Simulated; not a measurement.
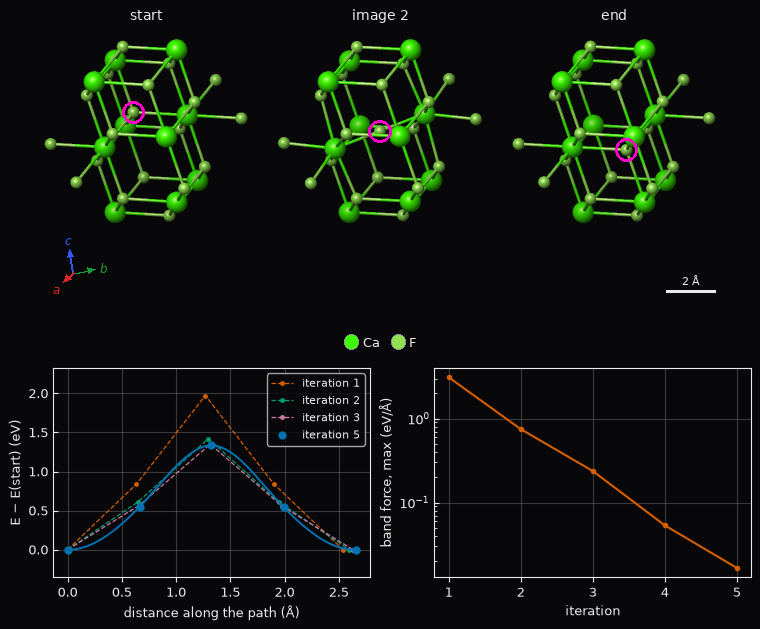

A nudged-elastic-band calculation for CaF2 with an F vacancy (23 atoms in the cell). Images are numbered from 0 (start) to 4 (end). The plot follows the band through its iterations. Style: ball-and-stick. Shown: the atoms within 4.3 Å of the middle of the path, slightly off an axis. The moving atom is ringed, with any periodic copies. Bonds to atoms that aren't drawn are left out.

The calculation used DFT PBEsol, scalar-relativistic, plane waves, PAW. Run with plane-wave cutoff 250 eV; k-point mesh 2 × 2 × 2; Gaussian smearing 0.02 eV; spin collinear; 3 movable images; climbing image; force threshold 0.05 eV/Å; iteration limit 50.

Judge this run.

Answer. The run is converged, with reservations. The band converged in 5 iterations. The largest component of the band force went from 3.1 to 0.017 eV/Å. The climbing image converged on the top of the path. Its curvatures weren't checked. The plane-wave cutoff is below what these potentials need, so energies and forces are off. The first iteration put the highest image at 1.97 eV. The two ends have the same energy, and the highest point, image 2, lies 1.33 eV above the start.

Limits of the set-up: the k-point mesh may be coarse for a cell with partly filled bands; the cutoff lies below the recommended one; the periodic images lie only 7.5 Å apart, so the values are limited by the cell's size.

PAW datasets: the set soft_1.

Timing: the PBEsol path search behind this (23 atoms in its input) needed 31 s of wall time on 4 threads of Intel Xeon Platinum 8488C (Sapphire Rapids), with a peak memory of 1.2 GiB. The command was `dft run input.yaml --threads 4 --pin off --max-ram 10240MiB --backend cpu --events-out ev --progress --plain --runs-dir out`. The host was shared with other jobs. The program was a development build.
